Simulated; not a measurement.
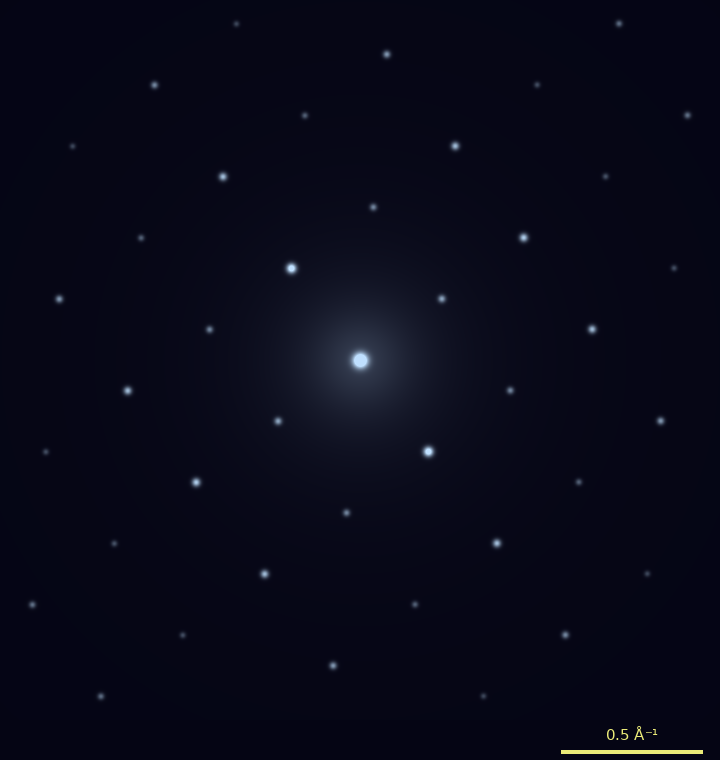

Computed electron diffraction pattern, 100 kV, single scattering only, B = 0.5 Å².

Candidate phases (model or computed cells):
A. C, space group P6_3/mmc (No. 194), a = 2.46 Å, c = 7.01 Å (hexagonal axes)
B. Ta, space group Fm-3m (No. 225), a = 4.223 Å
C. Ta, space group P6/mmm (No. 191), a = 4.92 Å, c = 2.75 Å (hexagonal axes)
D. Ta, space group Im-3m (No. 229), a = 3.307 Å

> Identify the phase and the zone axis.

Candidate C (Ta), along [210] or an equivalent direction. The spots form a rectangular net whose two shortest vectors correspond to d = 2.75 Å and 2.46 Å, 90.0° apart. They index as 0 0 1 and 1 -2 0; no zone of the other candidates with indices up to 3 has this net.

Timing: 4 timed runs behind this needed 5.5 to 20 s of wall time each, on 1 to 2 threads of Intel Xeon 6975P-C (Granite Rapids) or Intel Xeon Platinum 8259CL (Skylake/Cascade Lake), where recorded. Some shared hosts; development build.
